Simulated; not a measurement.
## Geometry relaxation of Zn15CdSe16 (part 1 of 2)

The run: geometry relaxation of Zn15CdSe16 (defect cell, 32 atoms in the cell). Method and program: DFT PBE, scalar-relativistic, plane waves, PAW, no spin polarisation.

The structure derives from a Materials Project entry. It belongs to a series of runs on one base structure; here: Cd_Zn, charge +0, atoms relaxed at the host's cell.

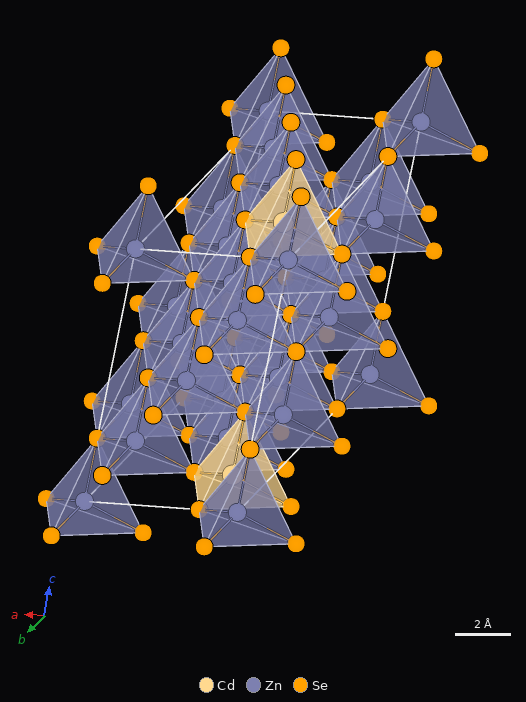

Fig. 1: The starting structure (polyhedral view of the cell of the calculation, seen at an oblique angle; polyhedra are completed across the faces of the cell).

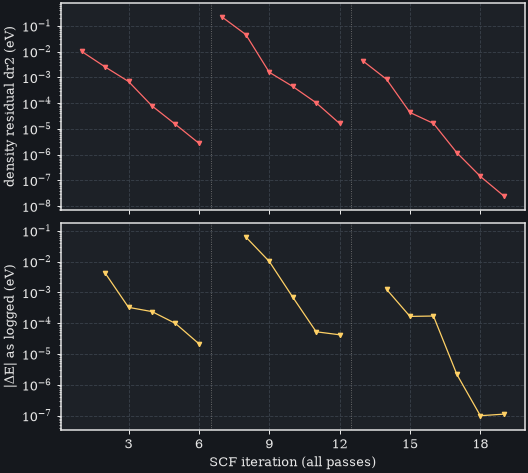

Fig. 2: Convergence of the self-consistent field: density residual dr2 and size of the energy change against the SCF iteration. The dotted lines part the SCF passes of the relaxation: geometry steps, rejected trials and re-solves on a re-selected basis. The passes take 6, 6 and 7 iterations.

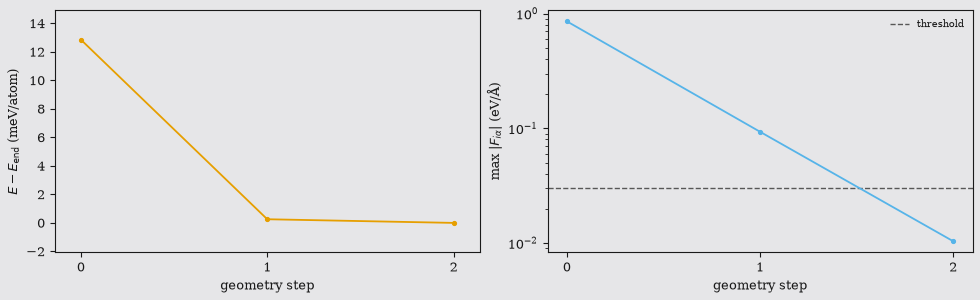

Fig. 3: Progress of the relaxation, step by step (the first geometry is step 0 here and step 1 in the log).

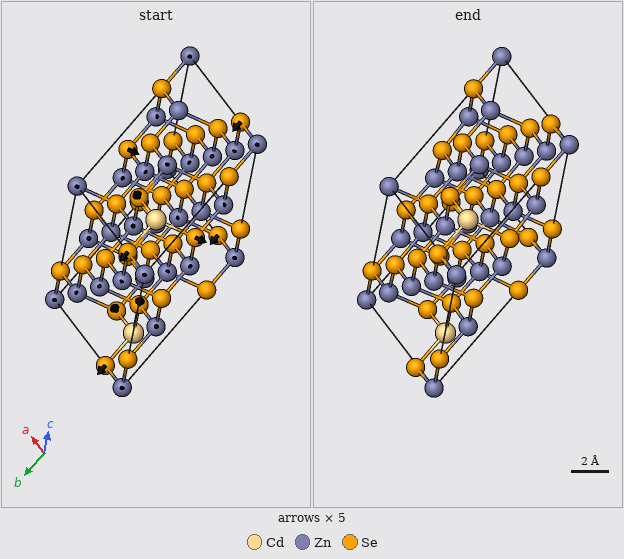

Fig. 4: Before (left) and after (right) the relaxation, at one scale (ball-and-stick view of the cell of the calculation, seen at an oblique angle). The black arrows give the displacements, magnified 5 times. The largest moves, 0.15 Å, are those of Se17, Se26, Se27 and Se32. Largest moves by element: Se 0.15 Å, Zn 0.04 Å. Cd stays in place. The lattice vectors keep their values. Among the contacts that change: Cd1–Se17 2.482 → 2.629 Å, Zn10–Se19 2.482 → 2.469 Å. Among the angles that change: Se23–Zn11–Se27 109.5° → 106.4°, Cd1–Se27–Zn2 109.5° → 106.8°, Zn2–Se27–Zn9 109.5° → 112.0°. Over 2 geometry steps the energy falls by 12.9 meV per atom. The largest force component goes from 0.86 to 0.01 eV/Å. (Atoms are counted from 1 in the order of the input.)

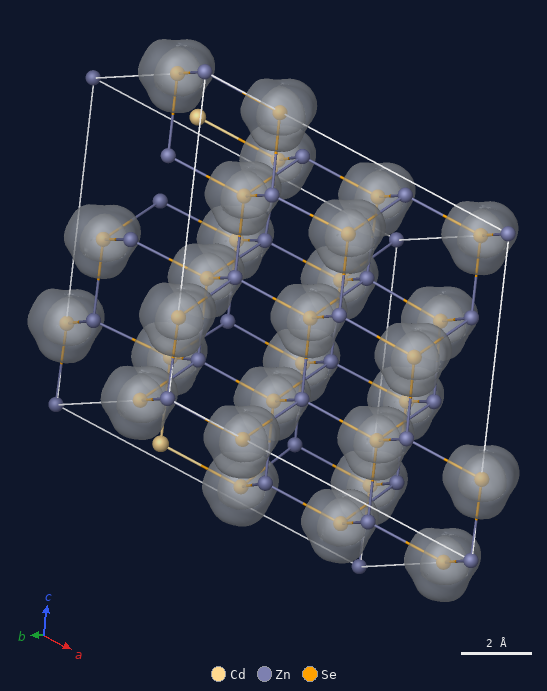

Fig. 5: Isosurface of the ELF at 0.75 (grey), seen at an oblique angle. Only the valence region is drawn (cores and ρ < 0.01 e/Å³ removed). Sticks mark near contacts. The outline is the calculation cell. Profiles from the grid: Zn–Se (2.47 Å): the ELF is about 0.60 at the midpoint. Cd–Se (2.63 Å): the ELF is about 0.40 at the midpoint. In a PAW calculation such maps are meaningful between the atoms, not at the nuclei.

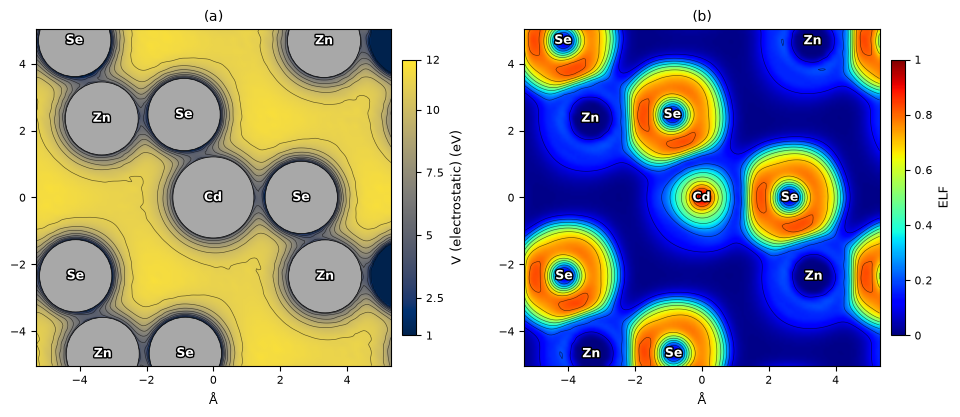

Fig. 6: (a) electrostatic potential (local pseudopotential plus Hartree) felt by an electron; (b) ELF on the (001) plane of the calculation cell. Grey discs, where drawn, cover atomic cores. Zn–Se (2.47 Å): the ELF is about 0.60 at the midpoint. Cd–Se (2.63 Å): the ELF is about 0.40 at the midpoint. The strong features right at Cd lie inside the PAW spheres (semicore, d or f shells) and say nothing about bonding. Outside the cores the potential energy rises away from the atoms and is highest about 2.3 Å from the nearest atoms; outside the discs it spans about 11 eV, and its zero is arbitrary.

The input that produced these results follows, with the program's output.

### Input file
```yaml
crystal:
  lattice:
    - [5.7317610629, -5.7317610629, 5.7317610629]
    - [-5.7317610629, 5.7317610629, 5.7317610629]
    - [-5.7317610629, -5.7317610629, -5.7317610629]
  atoms:
    - { symbol: Cd, position: [0.25, 0.75, 0.0] }
    - { symbol: Zn, position: [0.5, 0.75, 0.75] }
    - { symbol: Zn, position: [0.75, 0.75, 0.5] }
    - { symbol: Zn, position: [0.0, 0.0, 1.0] }
    - { symbol: Zn, position: [0.25, 0.0, 0.75] }
    - { symbol: Zn, position: [0.0, 0.75, 0.25] }
    - { symbol: Zn, position: [0.75, 0.25, 0.0] }
    - { symbol: Zn, position: [0.5, 0.0, 0.5] }
    - { symbol: Zn, position: [0.75, 0.0, 0.25] }
    - { symbol: Zn, position: [0.0, 0.25, 0.75] }
    - { symbol: Zn, position: [0.5, 0.5, 0.0] }
    - { symbol: Zn, position: [0.25, 0.25, 0.5] }
    - { symbol: Zn, position: [0.75, 0.5, 0.75] }
    - { symbol: Zn, position: [0.5, 0.25, 0.25] }
    - { symbol: Zn, position: [0.0, 0.5, 0.5] }
    - { symbol: Zn, position: [0.25, 0.5, 0.25] }
    - { symbol: Se, position: [0.25, 0.0, 0.0] }
    - { symbol: Se, position: [0.5, 0.0, 0.75] }
    - { symbol: Se, position: [0.75, 0.0, 0.5] }
    - { symbol: Se, position: [0.0, 0.25, 0.0] }
    - { symbol: Se, position: [0.25, 0.25, 0.75] }
    - { symbol: Se, position: [0.0, 0.0, 0.25] }
    - { symbol: Se, position: [0.75, 0.5, 0.0] }
    - { symbol: Se, position: [0.5, 0.25, 0.5] }
    - { symbol: Se, position: [0.75, 0.25, 0.25] }
    - { symbol: Se, position: [0.0, 0.5, 0.75] }
    - { symbol: Se, position: [0.5, 0.75, 0.0] }
    - { symbol: Se, position: [0.25, 0.5, 0.5] }
    - { symbol: Se, position: [0.75, 0.75, 0.75] }
    - { symbol: Se, position: [0.5, 0.5, 0.25] }
    - { symbol: Se, position: [0.0, 0.75, 0.5] }
    - { symbol: Se, position: [0.25, 0.75, 0.25] }
  host:
    lattice:
      - [0.0, 2.8658805314, 2.8658805314]
      - [2.8658805314, 0.0, 2.8658805314]
      - [2.8658805314, 2.8658805314, 0.0]
    atoms:
      - { symbol: Zn, position: [0.0, 0.0, 0.0] }
      - { symbol: Se, position: [0.75, 0.75, 0.75] }
basis:
  ecutwfc: 420
  xc_grid: 2
kpoints:
  mp_grid: { grid: [2, 2, 2], shift: [0.5, 0.5, 0.5] }
hamiltonian:
  xc: pbe
scf:
  occupations: { method: gaussian, width: 0.02 }
output:
  forces: true
  stress: false
  eigenvalues: true
  charged_corrections: { defect_position: [0.25, 0.75, 0.0] }
  write_density: true
  write_potential: true
  elf: true
  volumetric_format: npy
relax:
  adjacent_minimum: "off"
  f_tol: 0.03
  max_steps: 40
```

Command:
```bash
dft run input.yaml --threads 8 --pin off --max-ram 16384MiB --backend cpu --events-out ev --progress --plain --runs-dir out
```

### What the program printed
```
Engine: dft, aarch64-unknown-linux-gnu
Pseudopotentials: kind: paw
Pseudopotential: Cd, paw, valence charge 20, recommended cutoff 420 eV (normal), Cd.paw
Pseudopotential: Zn, paw, valence charge 12, recommended cutoff 420 eV (normal), Zn.paw
Pseudopotential: Se, paw, valence charge 16, recommended cutoff 420 eV (normal), Se.paw
Functional definition: PBE
  parameter kappa = 0.804
  parameter beta = 0.06672455060314922
  exchange = pbe_x(kappa = kappa, mu = beta*pi^2/3)
  correlation = pbe_c(beta = beta)
Crystal: 32 atoms, lattice volume = 753.224 Å³
Basis set: ecut = 420 eV, 14771 PW (Γ), exchange–correlation on 144×144×144 points (8 copies of the dense FFT grid, shifted against one another)
Bands: 274, of which v1, the nominal top of the filled ones, is band 228 counted from 1 (227 counted from 0)
Symmetry: 24 space group operations
Space group: I-43m (ITA 217), of the structure as read, at distance tolerance 9.1e-5 Å
k-points: 2 of 8 (time reversal used)
Non-local potential: Cd, projectors of the file, l = 0: 3, l = 1: 2, l = 2: 2, l = 3: 1
Non-local potential: Zn, projectors of the file, l = 0: 2, l = 1: 2, l = 2: 3, l = 3: 1
Non-local potential: Se, projectors of the file, l = 0: 2, l = 1: 2, l = 2: 3, l = 3: 1
PAW form: soft (Blöchl's): semilocal exchange-correlation on the pseudo side does not see the compensation charge
PAW one-centre angular grid: Cd, 590 points (default); XC on 64 Gauss nodes
PAW one-centre angular grid: Zn, 590 points (default); XC on 64 Gauss nodes
PAW one-centre angular grid: Se, 590 points (default); XC on 64 Gauss nodes
Initial density: superposition of atomic densities (neutral atoms: chi_scale 0, normalization atom), corrected by the library's trained network
Initial wavefunctions: pseudopotential atomic-orbital guess
Functional: x = pbe(κ = 0.804, μ = 0.2195149727645171), c = pbe(β = 0.06672455060314922)
SCF iter   1: F=—  HF=-145567.325653 eV  |F-HF|=—  |Δ(HF+E_count)|=         —  Δρ=8.73e-4  dr2=1.02e-2  ethr=1.77e-3  ⟨swp⟩=6.0  Hψ=1921  notcnv=0  defer=2
preconditioner: auto → Resta (q_TF=auto, 2.509 Å⁻¹)  ε∞=5.4  [insulator: Δε(μ)=2.959 eV  Ē_g=10.922 eV  σ=0.020 eV  W_gap=1.00  n_scr=200 (ndim 8)  ℏωp=23.0 eV  f_vac=0.130  D(μ)=0.00/eV (n_scr^D=0)  ε∞_Penn≈5.4]
SCF iter   2: F=—  HF=-145567.329924 eV  |F-HF|=—  |Δ(HF+E_count)|=   4.27e-3  Δρ=5.22e-4  dr2=2.55e-3  ethr=2.23e-6  ⟨swp⟩=2.0  Hψ=1089  notcnv=0  defer=52
SCF iter   3: F=—  HF=-145567.330251 eV  |F-HF|=—  |Δ(HF+E_count)|=   3.27e-4  Δρ=3.50e-4  dr2=6.91e-4  ethr=5.60e-7  ⟨swp⟩=2.0  Hψ=749  notcnv=0  defer=52
SCF iter   4: F=—  HF=-145567.330012 eV  |F-HF|=—  |Δ(HF+E_count)|=   2.38e-4  Δρ=1.03e-4  dr2=7.80e-5  ethr=1.51e-7  ⟨swp⟩=2.0  Hψ=712  notcnv=0  defer=52
iter 5 did not close the SCF: its close was put off for the readings that it lacked (scf_convergence_deferred on its scf_iter line)
SCF iter   5: F=-145567.330129 eV  HF=-145567.330111 eV  |F-HF|=1.79e-5  |Δ(HF+E_count)|=   9.84e-5  Δρ=3.78e-5  dr2=1.50e-5  ethr=1.71e-8  ⟨swp⟩=2.0  Hψ=922  notcnv=0  defer=52
SCF iter   6: F=-145567.330134 eV  HF=-145567.330132 eV  |F-HF|=1.39e-6  |Δ(HF+E_count)|=   2.16e-5  Δρ=1.98e-5  dr2=2.77e-6  ethr=3.28e-9  ⟨swp⟩=11.0  Hψ=4511  notcnv=0
SCF 1 converged in 6 iterations: F = -145567.330134 eV  dr2 = 2.77e-6
  greatest PAW one-centre occupation: 1.000 electrons in one spin orbital (limit 2), on the Cd atom at site 0 (counted from 0), in its partial waves of l = 0
relax step   1: F+E_penalty+E_count = -145567.33013383 eV  Δ(F+E_penalty+E_count) = +0.000e0 eV  max|allowed force component| = 8.572e-1 eV/Å  Δτ_max = 0.0000 Å  (6 SCF iters, dr2 threshold 2.25e-5 eV, accepted)
Initial density: handed on by an earlier stage of this run
Initial wavefunctions: those handed on with the density
iter 1 solved again at ethr=4.72e-5 eV; its pass at ethr=3.10e-3 eV (dr2=2.15e-1 eV) is discarded
SCF iter   1: F=—  HF=-145567.805712 eV  |F-HF|=—  |Δ(HF+E_count)|=         —  Δρ=6.83e-3  dr2=2.16e-1  ethr=4.72e-5  ⟨swp⟩=1.5  Hψ=1801  notcnv=0  defer=82
preconditioner: auto → Resta (q_TF=auto, 2.509 Å⁻¹)  ε∞=5.4  [insulator: Δε(μ)=2.953 eV  Ē_g=10.915 eV  σ=0.020 eV  W_gap=1.00  n_scr=200 (ndim 8)  ℏωp=23.0 eV  f_vac=0.128  D(μ)=0.00/eV (n_scr^D=0)  ε∞_Penn≈5.4]
SCF iter   2: F=—  HF=-145567.742800 eV  |F-HF|=—  |Δ(HF+E_count)|=   6.29e-2  Δρ=3.32e-3  dr2=4.60e-2  ethr=4.72e-5  ⟨swp⟩=2.5  Hψ=805  notcnv=0  defer=82
SCF iter   3: F=—  HF=-145567.732733 eV  |F-HF|=—  |Δ(HF+E_count)|=   1.01e-2  Δρ=5.09e-4  dr2=1.58e-3  ethr=1.01e-5  ⟨swp⟩=2.0  Hψ=970  notcnv=0  defer=82
SCF iter   4: F=—  HF=-145567.733437 eV  |F-HF|=—  |Δ(HF+E_count)|=   7.04e-4  Δρ=2.73e-4  dr2=4.43e-4  ethr=3.46e-7  ⟨swp⟩=2.0  Hψ=931  notcnv=0  defer=82
SCF iter   5: F=—  HF=-145567.733384 eV  |F-HF|=—  |Δ(HF+E_count)|=   5.27e-5  Δρ=1.43e-4  dr2=1.03e-4  ethr=9.73e-8  ⟨swp⟩=2.0  Hψ=922  notcnv=0  defer=82
SCF iter   6: F=-145567.733354 eV  HF=-145567.733342 eV  |F-HF|=1.24e-5  |Δ(HF+E_count)|=   4.21e-5  Δρ=3.62e-5  dr2=1.62e-5  ethr=1.01e-8  ⟨swp⟩=12.5  Hψ=4927  notcnv=0
SCF 2 converged in 6 iterations: F = -145567.733354 eV  dr2 = 1.62e-5
relax step   2: F+E_penalty+E_count = -145567.73335445 eV  Δ(F+E_penalty+E_count) = -4.032e-1 eV  max|allowed force component| = 9.339e-2 eV/Å  Δτ_max = 0.1711 Å  (6 SCF iters, dr2 threshold 4.59e-5 eV, accepted)
SCF iter   1: F=—  HF=-145567.743164 eV  |F-HF|=—  |Δ(HF+E_count)|=         —  Δρ=9.66e-4  dr2=4.30e-3  ethr=9.13e-6  ⟨swp⟩=3.0  Hψ=956  notcnv=0  defer=82
preconditioner: auto → Resta (q_TF=auto, 2.509 Å⁻¹)  ε∞=5.4  [insulator: Δε(μ)=2.958 eV  Ē_g=10.917 eV  σ=0.020 eV  W_gap=1.00  n_scr=200 (ndim 8)  ℏωp=23.0 eV  f_vac=0.128  D(μ)=0.00/eV (n_scr^D=0)  ε∞_Penn≈5.4]
SCF iter   2: F=—  HF=-145567.741903 eV  |F-HF|=—  |Δ(HF+E_count)|=   1.26e-3  Δρ=4.56e-4  dr2=8.42e-4  ethr=9.44e-7  ⟨swp⟩=2.0  Hψ=944  notcnv=0  defer=82
SCF iter   3: F=—  HF=-145567.741737 eV  |F-HF|=—  |Δ(HF+E_count)|=   1.66e-4  Δρ=9.81e-5  dr2=4.32e-5  ethr=1.85e-7  ⟨swp⟩=2.0  Hψ=794  notcnv=0  defer=82
SCF iter   4: F=—  HF=-145567.741566 eV  |F-HF|=—  |Δ(HF+E_count)|=   1.71e-4  Δρ=5.76e-5  dr2=1.63e-5  ethr=9.48e-9  ⟨swp⟩=2.0  Hψ=722  notcnv=0  defer=82
SCF iter   5: F=—  HF=-145567.741564 eV  |F-HF|=—  |Δ(HF+E_count)|=   2.17e-6  Δρ=1.38e-5  dr2=1.18e-6  ethr=3.58e-9  ⟨swp⟩=2.0  Hψ=742  notcnv=0  defer=82
SCF iter   6: F=—  HF=-145567.741564 eV  |F-HF|=—  |Δ(HF+E_count)|=   9.97e-8  Δρ=4.00e-6  dr2=1.43e-7  ethr=2.59e-10  ⟨swp⟩=2.0  Hψ=922  notcnv=0  defer=82
SCF iter   7: F=-145567.741564 eV  HF=-145567.741564 eV  |F-HF|=2.19e-8  |Δ(HF+E_count)|=   1.12e-7  Δρ=2.03e-6  dr2=2.48e-8  ethr=2.19e-11  ⟨swp⟩=13.0  Hψ=3787  notcnv=0
SCF 3 converged in 7 iterations: F = -145567.741564 eV  dr2 = 2.48e-8
relax step   3: F+E_penalty+E_count = -145567.74156416 eV  Δ(F+E_penalty+E_count) = -8.210e-3 eV  max|allowed force component| = 1.038e-2 eV/Å  Δτ_max = 0.0238 Å  (7 SCF iters, accepted)
SCF converged after 7 iterations
Free energy (F): -145567.741564 eV
Harris-Foulkes:  -145567.741564 eV  (|F-HF|=2.19e-8)
Internal energy: -145567.741564 eV  (E = F + TS)
E sigma→0 (E₀):  -145567.741564 eV
Fermi energy:    7.656984 eV
--- Per-component energies (eV) ---
  E_band       = -6706.777124
  E_kinetic    = 4368.229051
  E_local      = -72726.128143  (includes V_loc(G=0)·N_el)
  E_nonlocal   = -283.748815
  E_hartree    = 33751.714357
  E_xc         = -3899.205277
  E_vxc        = -2568.411854  (∫ρ·V_xc dr)
  E_paw        = -62088.792776  (= ΣΔE_a)
  E_vpaw       = -3000.147204  (= ΣTr[D̂ρ^β])
  E_aug_tail   = -0.014576  (compensation charges beyond the density's cutoff)
  E_ewald      = -44689.795384
  E_smearing   = -0.000000  (= −TS)
  E_closure    = 0.000000  (closes the sum)
  Σ components = -145567.741564   (vs F -145567.741564, Δ=0.00e0)
```

The PBE relaxation behind this (32 atoms in its input) took 39 s on 8 threads of Arm Neoverse V1, with a peak memory of 2.4 GiB. The machine was shared, so the time is rough. The program was a development build.
